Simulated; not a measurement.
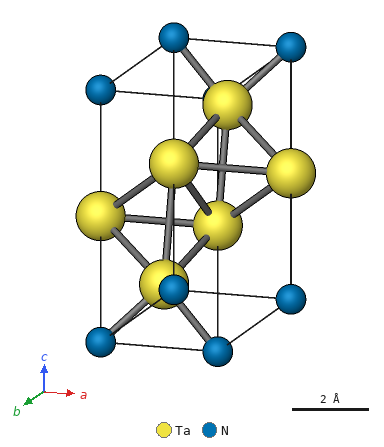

Ball-and-stick representation of a periodic structure, projected from a general direction. Atoms at the boundary of the conventional unit cell (the box) are drawn once for each face, edge or corner they touch.

Ta3N, space group P-3m1 (No. 164), a = 3.12 Å, b = 3.12 Å, c = 8.05 Å, α = 90.00°, β = 90.00°, γ = 120.00°.

Level of theory and settings: unnamed code, DFT PBEsol, scalar-relativistic, plane waves, PAW, plane-wave cutoff 420 eV, an 18×18×8 sampling of the Brillouin zone, Gaussian smearing of 0.15 eV, no spin polarisation.

> How large a gap does the method give, if there is one?

No gap: in this calculation bands cross the Fermi level.

> Under what pressure is the structure?

The computed pressure is -29.7 GPa (stretched: it would shrink). The stress isn't hydrostatic: its largest component is 32.1 GPa in size.

Starting structure: a structure listed in the Materials Project. The cell was then strained or its atoms displaced on purpose. The program was used for an electronic-structure calculation on it.

At this level of theory the run's own cell isn't at rest (stretched, at -30 GPa and forces up to 0.7 eV/Å), so its distances can differ from those at equilibrium, the more so the softer the solid.

Run time: the PBEsol single point behind this (4 atoms in its input) took 11 s (wall time) on 2 threads of Intel Xeon at 2.7 GHz, with a peak memory of 0.63 GiB. Launch command: `dft run input.yaml --threads 2 --pin off --max-ram 5120MiB --backend cpu --events-out ev --progress --plain --runs-dir out`. The host was shared, so the time is rough. The program was a development build.
